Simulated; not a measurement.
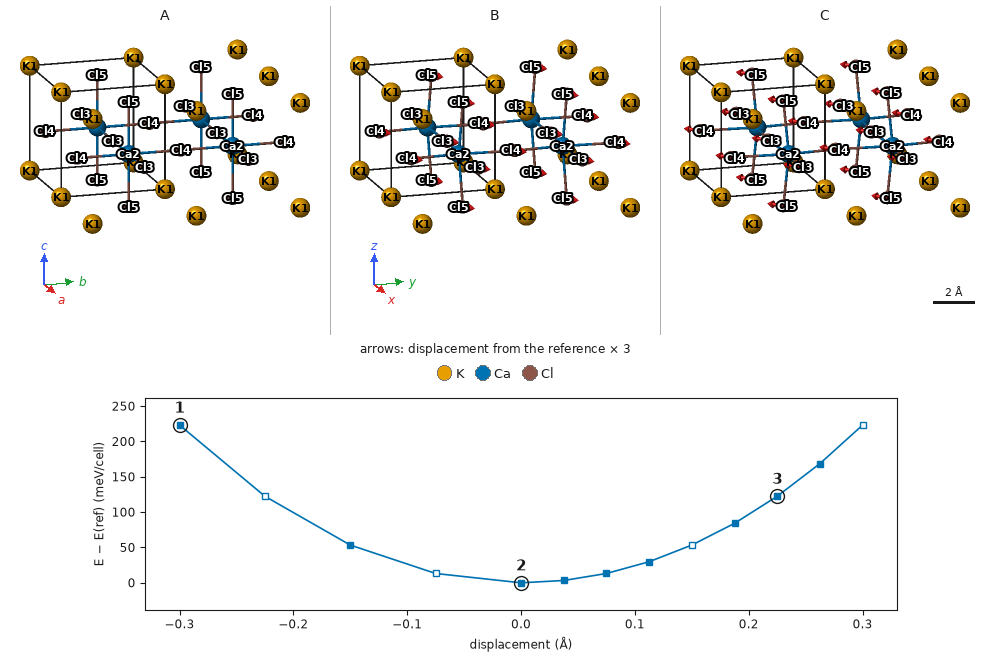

A scan of crystalline KCaCl3 (Pm-3m): the whole Cl sublattice is shifted rigidly, along Cartesian [1 1 0], all else fixed. The frames are shuffled; the numbered points of the plot belong to them. Hollow markers are points alike by symmetry, not computed again. A ball-and-stick model of the cell of the calculation, repeated 2 × 2 × 1 with one cell outlined, seen slightly off an axis. Red arrows: displacements from the reference.

Theory: DFT PBEsol, scalar-relativistic, plane waves, PAW. Set-up: plane-wave cutoff 420 eV; k-point mesh 4 × 4 × 4; occupations gaussian; smearing width 0.05 eV; no spin polarisation. Energies (free energies at the smearing named) are counted from the relaxed crystal.

Question: Match the frames to the points.

Answer: Point 1 is frame C (the displacement −0.30 Å, 223.2 meV/cell); 2 is frame A (the displacement 0.00 Å, 0.0 meV/cell); 3 is frame B (the displacement 0.225 Å, 122.5 meV/cell). The lowest computed point lies at the displacement 0.00 Å (0.0 meV/cell). The end points stand at 223.2 meV/cell (−0.30 Å) and 223.2 meV/cell (0.30 Å). A fit over the points gives a curvature at zero of about 4.7 eV/Å² per cell. The well is symmetric. At the highest point the shortest interatomic distance is 2.45 Å, against 2.65 Å in the reference. The distortion takes the space group from Pm-3m to Amm2.

Run times: 9 of the runs behind this (PBEsol single point; inputs of 5 atoms) took 16 to 29 s of wall time each (median 23 s), on one thread of Intel Xeon at 2.5 GHz (Skylake/Cascade Lake). Launch command: `dft run input.yaml --threads 1 --pin off --max-ram 2560MiB --backend cpu --events-out ev --progress --plain --runs-dir out`. The hosts were shared, and the program was a development build.
